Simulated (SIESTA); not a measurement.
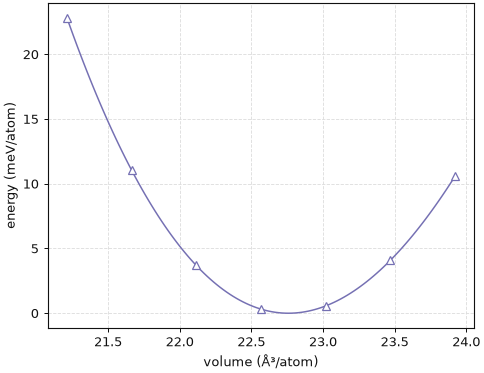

The plot gives the computed energy against volume.

Computed with SIESTA 5.4.2: DFT in numerical atomic orbitals with pseudopotentials, no spin polarisation; energies at scaled volumes of the given cell, shape and fractions fixed, counted from the fit's minimum, third-order Birch-Murnaghan fit. Level: LDA.

Q: For which of these solids was it computed?
A. GeSe, Pnma (No. 62)
B. Sb₂Pt, Pa-3 (No. 205)
C. GaCuSe₂, I-42d (No. 122)
D. Al₂Cu, I4/mmm (No. 139)

A: A, GeSe: energy from 0.32 meV/atom to 22.82 meV/atom, V0 22.76 Å³/atom, B0 62 GPa. The others give: GaCuSe₂, energy from 0.10 meV/atom to 32.33 meV/atom, V0 21.23 Å³/atom, B0 77.6 GPa; Al₂Cu, energy from 0.34 meV/atom to 40.63 meV/atom, V0 15.16 Å³/atom, B0 112 GPa; Sb₂Pt, energy from 0.52 meV/atom to 51.11 meV/atom, V0 22.55 Å³/atom, B0 124 GPa.

For Al₂Cu, limits of the calculation: mulliken charges of long orbitals; short basis over semicore shells; the atomic fractions, and in a volume scan the shape, are frozen while scaling, which makes layered, chain and framework solids too stiff.

For GaCuSe₂, limits of the calculation: mulliken charges of long orbitals; short basis over semicore shells; the atomic fractions, and in a volume scan the shape, are frozen while scaling, which makes layered, chain and framework solids too stiff.

For GeSe, limits of the calculation: mulliken charges of long orbitals; the atomic fractions, and in a volume scan the shape, are frozen while scaling, which makes layered, chain and framework solids too stiff.

For Sb₂Pt, limits of the calculation: mulliken charges of long orbitals; short basis over semicore shells; spin-orbit coupling left out, heavy elements.

Timing: 4 timed runs behind this (LDA equation of state; inputs of 3 to 12 atoms) needed 19 to 36 min of wall time each, on one thread of various Arm Neoverse and Intel Xeon processors. The hosts were shared with other jobs, which can slow a run.
